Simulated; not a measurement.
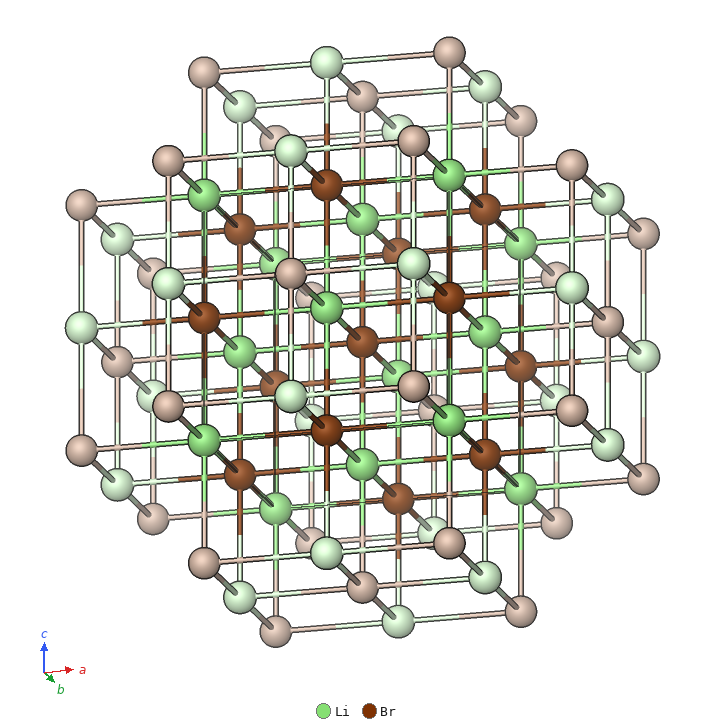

The figure gives a ball-and-stick picture of the atoms, viewed from a general direction. The frame is the conventional unit cell; atoms at its boundary are shown with their periodic copies. Atoms outside the box are added where they are bonded to one inside, in fainter colours. Cell: a = 5.479 Å, b = 5.479 Å, c = 5.479 Å, α = 90.00°, β = 90.00°, γ = 90.00°.

Notes on the structure:

- The material is LiBr.
- Its lattice is face-centred cubic, its space group Fm-3m (No. 225).
- Prototype: rock salt (NaCl type).
- Cell content: 4 Li, 4 Br, that is 4 formula units.
- Each Li has six Br in an octahedral arrangement at about 2.7 Å. Br is linked to six Li in an octahedral arrangement at about 2.7 Å.
- The bonds build a three-dimensional framework.

It goes back to a structure as deposited in the Crystallography Open Database. Earlier steps of the study may have refined or changed the cell and positions. It went into a calculation with the program.

Run time: the PBE band structure behind this (2 atoms in its input) took 0.75 s of wall time on 2 threads (processor not recorded). Launch command: `dft run input.yaml --threads 2 --pin off --max-ram 2211MiB --backend cpu --events-out ev --progress --plain --runs-dir out`. The program was a development build.
